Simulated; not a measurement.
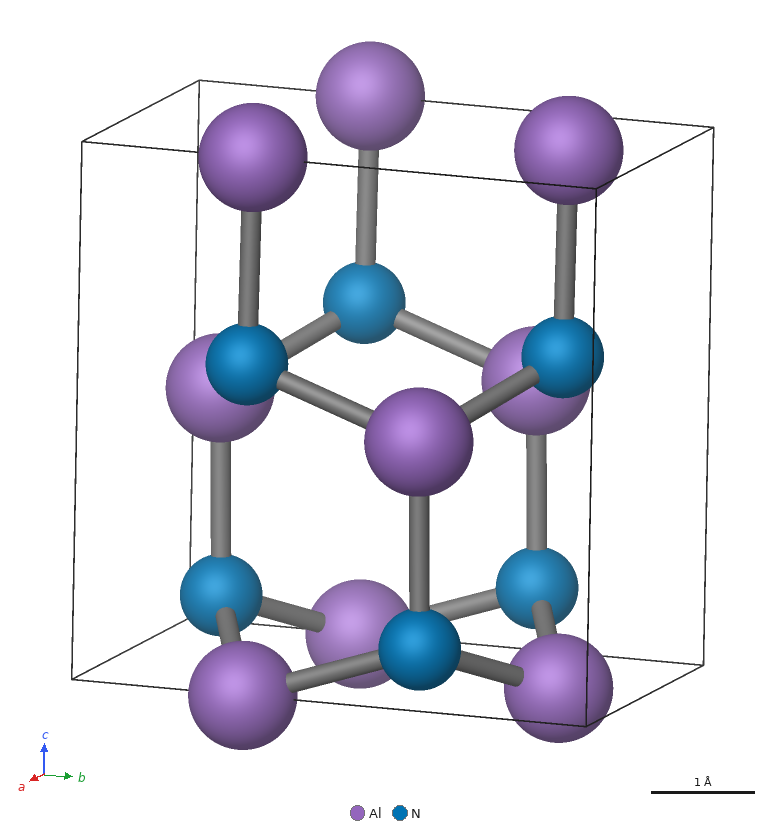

Shown here is a ball-and-stick view of the crystal, taken slightly off an axis. The parallelepiped is the conventional unit cell.

The lattice constants are a = 2.973 Å, b = 5.458 Å, c = 5.348 Å, α = 90.00°, β = 92.77°, γ = 90.00°.

Read off the composition.

Answer. AlN. The cell holds 4 Al, 4 N, counting shared atoms by their share.

What kind of lattice is this?

Answer. Base-centred monoclinic.

What space-group symmetry does the structure have?

Answer. Cc (No. 9), with Al on 4a and N on 4a.

How far does the bonding extend?

Answer. The bonds build a three-dimensional framework.

The cell started as a structure as deposited in the Crystallography Open Database. The cell was then strained or its atoms displaced on purpose. An electronic-structure calculation with the program was run on it.

At this level of theory the cell isn't at rest (force components up to 1.7 eV/Å), so its distances can differ from those at equilibrium, the more so the softer the solid.

Run time: the PBE single point behind this (4 atoms in its input) took 4.2 s of wall time on one thread (processor not recorded). The program was a development build.
